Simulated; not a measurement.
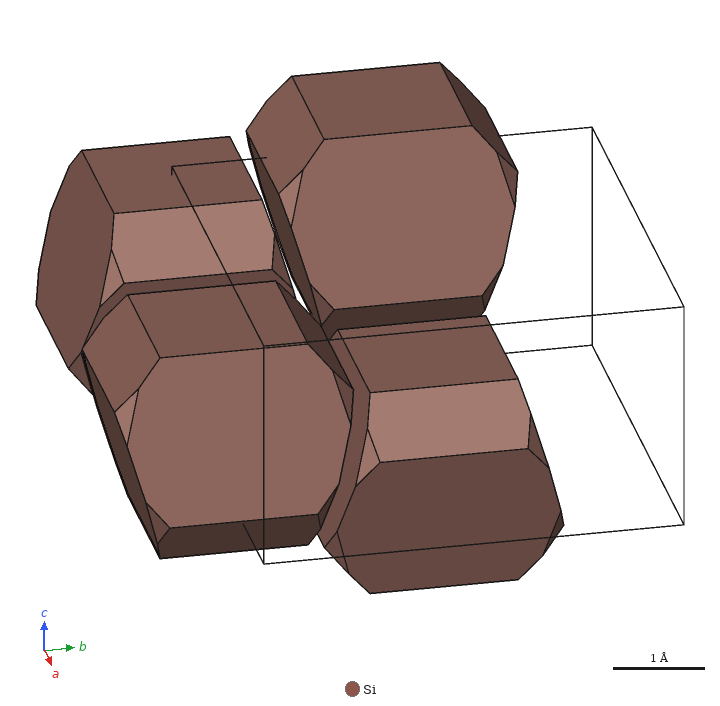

Computed Voronoi cells of the atoms in the unit cell of Si (space group I4_1/amd (No. 141), a = 4.743 Å, b = 4.743 Å, c = 2.659 Å, α = 90.00°, β = 90.00°, γ = 90.00°), coloured by the element inside, shrunk a little to part them. The structure is a calculation's input; it may be strained or unrelaxed.

| site | Wyckoff | x | y | z |
| --- | --- | --- | --- | --- |
| Si | 4b | 0.0000 | 0.5000 | 0.7500 |

### What share of the volume falls to each element, and how large are the cells?

Si: 14.9 Å³ per atom, 100 % of the volume. The partition uses no radii, so it reflects positions alone and not ionic sizes.

The PBEsol single point behind this (2 atoms in its input) took 5.6 s of wall time on one thread (processor not recorded). The program was a development build.
